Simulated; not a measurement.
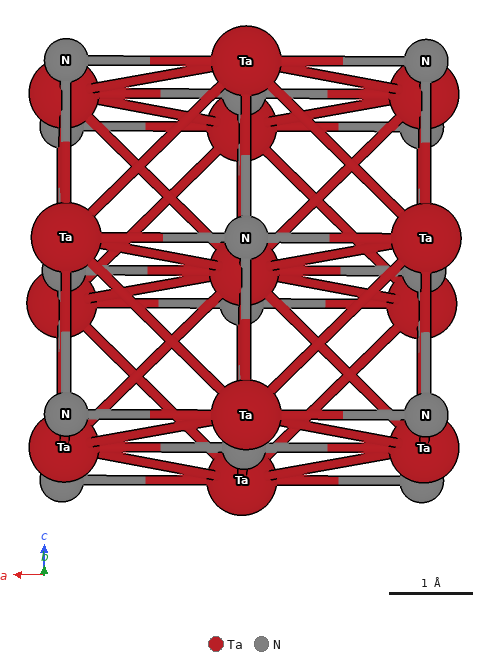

Normal modes of crystalline TaN relaxed at 4 GPa, space group Fm-3m (No. 225), at the zone centre. The picture is a ball-and-stick view of the conventional cell (4 times the calculation's cell), seen from a free direction. Lengths and directions refer to the drawn axes.

Method: DFT PBEsol, scalar-relativistic, plane waves, PAW.

The input:
```yaml
crystal:
  lattice:
    - [0.0, 2.180431913, 2.180431913]
    - [2.180431913, 0.0, 2.180431913]
    - [2.180431913, 2.180431913, 0.0]
  atoms:
    - { symbol: Ta, position: [0.5, 0.5, 0.5] }
    - { symbol: "N", position: [0.0, 0.0, 0.0] }
basis:
  ecutwfc: 420
kpoints:
  mp_grid: { grid: [16, 16, 16] }
hamiltonian:
  xc: pbesol
scf:
  occupations: { method: fermi_dirac, width: 0.15 }
output:
  eigenvalues: true
phonons:
  method: dfpt
  eigenvectors: true
```

Run as
```bash
dft run input.yaml --threads 1 --pin off --max-ram 3072MiB --backend cpu --events-out ev --progress --plain --runs-dir out
```

The frequencies depend somewhat on the k-mesh and the smearing.

Q: Give the spectrum at this point.

A: The calculation's cell holds 2 atoms, so there are 3 optical modes, in 1 level. The optical modes span T₁u. No level is unstable.

```csv
level,symmetry,frequency (cm⁻¹),activity
1,T₁u,424,infrared-active
```

In this calculation the crystal has no gap, so free carriers would screen its infrared response.

The displacement patterns (one member of each degenerate set):

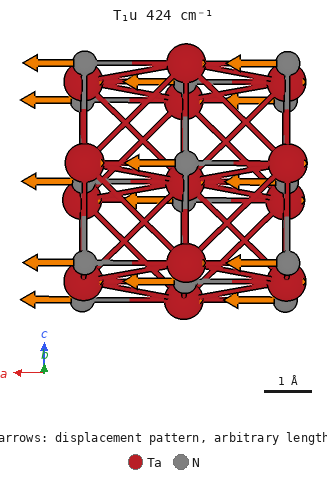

The PBEsol phonon run behind this took 14 s of wall time on one thread of AMD EPYC 9R45 (Zen 5), with a peak memory of 0.66 GiB. The host was shared, and the program was a development build.
